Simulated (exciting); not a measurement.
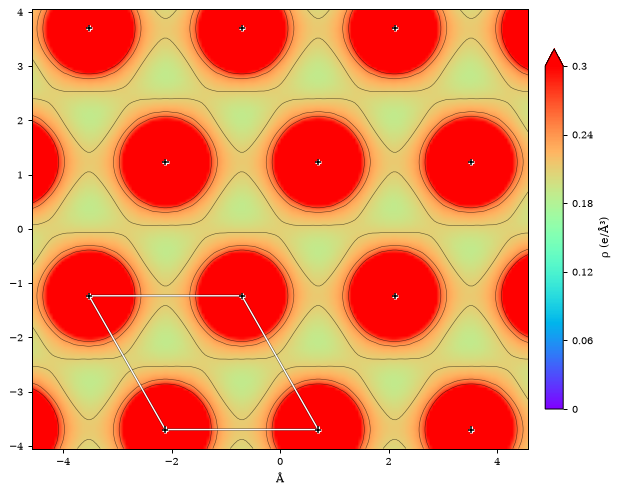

The electron density on a plane through atoms (crosses mark nuclei in the plane).

Computed with exciting sodium, Kohn-Sham DFT of a periodic cell, PBE, all-electron LAPW+lo, shipped species files.

Candidates:
A. Al, a = 2.82 Å, b = 2.84 Å, c = 2.86 Å, α = 92.09°, β = 117.45°, γ = 119.73°. Space group P-1.
B. CaSi$_{2}$, a = 3.84 Å, b = 3.84 Å, c = 15.84 Å, α = 90.00°, β = 90.00°, γ = 120.00°. Space group R-3m; a cell that goes back to a database of computed crystals (as listed there, or changed since), not necessarily the ambient phase.
C. TlCl, a = 3.83 Å, b = 3.83 Å, c = 3.83 Å, α = 90.00°, β = 90.00°, γ = 90.00°. Space group Pm-3m.

Which candidate gave the map?

Candidate A: Al on the (001) plane of the conventional cell, which holds Al. Al–Al (2.84 Å): ρ is about 0.21 e/Å³ halfway. Al–Al (2.84 Å): ρ is about 0.21 e/Å³ halfway.

Time and hardware: 3 timed runs behind this (PBE single point) took 1.9 to 6.2 min of wall time each, on one thread of Arm Neoverse N1 or Arm Neoverse V1. Launch command: `OMP_NUM_THREADS=1 exciting_smp`. The hosts were shared, so the times are rough.
